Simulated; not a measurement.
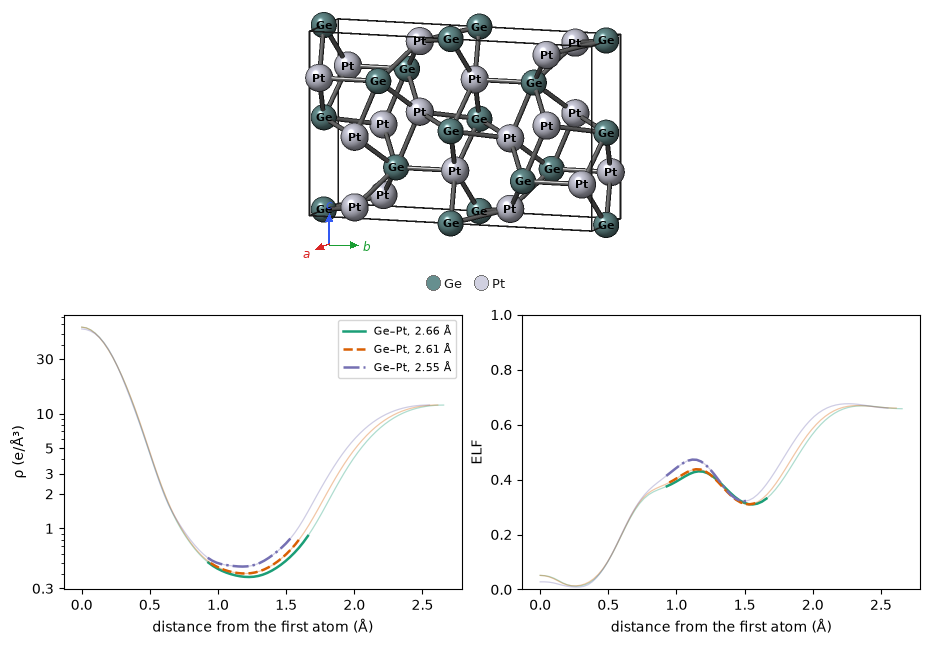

Figure. Ge$_{2}$Pt$_{3}$. Valence electron density and electron localisation function along straight lines between neighbouring atoms. Thin, pale parts lie inside the atomic spheres. The structure is drawn too.

Space group Cmcm; a structure from a database of computed crystals, not necessarily the ambient phase.

Method: DFT r2SCAN, scalar-relativistic, plane waves, PAW.

In a PAW calculation such maps are meaningful between the atoms, not at the nuclei.

```
Ge Pt
1.0
    -3.48739    0.00000    0.00083
    -0.01624    0.00000  -12.21322
     0.00000   -7.60277    0.00000
Ge Pt
8 12
Cartesian
  -0.0081 0.0000 -6.1066
  -1.7437 0.0000 0.0004
  -0.0081 -3.8014 -6.1066
  -1.7437 -3.8014 0.0004
  -1.7566 -5.7021 -9.0823
  -0.0048 -5.7021 -2.9761
  -3.4989 -1.9007 -9.2363
  -1.7471 -1.9007 -3.1301
  -1.7543 -5.7021 -6.5310
  -0.0025 -5.7021 -0.4248
  -3.5011 -1.9007 -11.7876
  -1.7493 -1.9007 -5.6814
  -3.5003 -7.1569 -10.2574
  -1.7485 -7.1569 -4.1512
  -1.7551 -0.4458 -8.0612
  -0.0033 -0.4458 -1.9550
  -1.7551 -3.3556 -8.0612
  -0.0033 -3.3556 -1.9550
  -3.5003 -4.2472 -10.2574
  -1.7485 -4.2472 -4.1512
```

Compare the contacts.

Answer. Ge–Pt (2.66 Å): the density is about 0.39 e/Å³ at the midpoint; the ELF is about 0.40 at the midpoint.
Ge–Pt (2.61 Å): ρ at the midpoint is about 0.42 e/Å³; the ELF is about 0.40 at the midpoint.
Ge–Pt (2.55 Å): ρ at the midpoint is about 0.48 e/Å³; the ELF is about 0.40 at the midpoint.

Time and hardware: the r2SCAN single point behind this (10 atoms in its input) took 3.1 min of wall time on 2 threads of Intel Xeon Platinum 8375C (Ice Lake), with a peak memory of 2.7 GiB. Command: `dft run input.yaml --threads 2 --pin off --max-ram 5120MiB --backend cpu --events-out ev --progress --plain --runs-dir out`. The host was shared, so the time is rough. The program was a development build.
